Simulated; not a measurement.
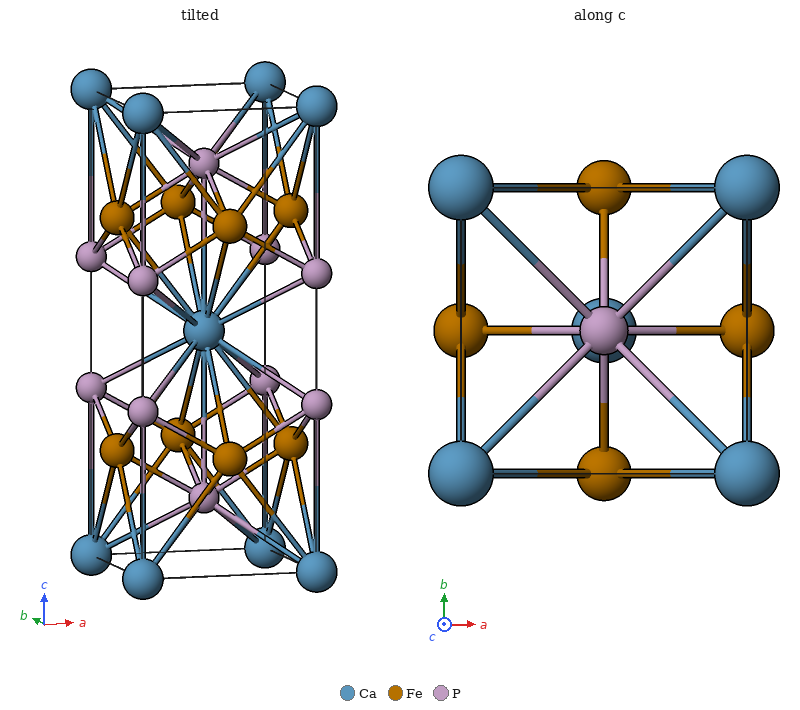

Drawn in the ball-and-stick manner and seen slightly off an axis and along the c axis. The parallelepiped is the conventional unit cell. Cell: a = 3.83 Å, b = 3.83 Å, c = 9.93 Å, α = 90.00°, β = 90.00°, γ = 90.00°.

It goes back to a structure as deposited in the Crystallography Open Database. Earlier steps of the study may have refined or changed the cell and positions. It went into a calculation with the program.

### State composition, symmetry and coordination.

The formula is CaFe₂P₂. Its lattice is body-centred tetragonal, its space group I4/mmm (No. 139). The prototype is ThCr₂Si₂ type. Atoms per cell: 10 (2 Ca, 4 Fe, 4 P). About every Ca there are ten P and eight Fe (about 3.0 to 3.6 Å to P, 3.1 Å to Fe). The P atoms are each bonded to five Ca and four Fe (about 3.0 to 3.6 Å to Ca, 2.2 Å to Fe). Not all metal-metal contacts are counted. With all bonds counted the structure is a three-dimensional framework. Leaving out the bonds to Ca, what remains is FeP layers parallel to (001).

All computed values are from DFT PBE, scalar-relativistic, plane waves, PAW. Settings: plane waves to 420 eV, k-points about 0.17 Å⁻¹ apart, Gaussian smearing of 0.1 eV, no spin polarisation (a spin-restricted run, not always the ground state).

### Is it conducting or gapped at this level?

A metal: bands cross the Fermi level.

### What does a Bader analysis give?

Ca +1.35 e; Fe +0.13 e; P -0.80 e.

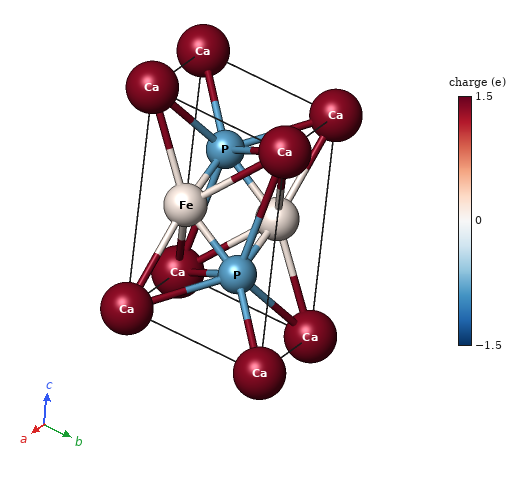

The atoms coloured by those charges. The run's cell of 5 atoms is drawn in a reduced setting, so axes and origin can differ from the first picture.

### Has the structure come to rest?

Yes. All forces vanish to within 0.01 eV/Å. The pressure is 0.0 GPa, close to zero.

Run time: a run of the PBE single point behind this (5 atoms in its input) needed 94 s of wall time on 2 threads of Arm Neoverse V1, with a peak memory of 1.3 GiB. The command was `dft run input.yaml --threads 2 --pin off --max-ram 5120MiB --backend cpu --events-out ev --progress --plain --runs-dir out`. The host was shared with other jobs. The program was a development build.
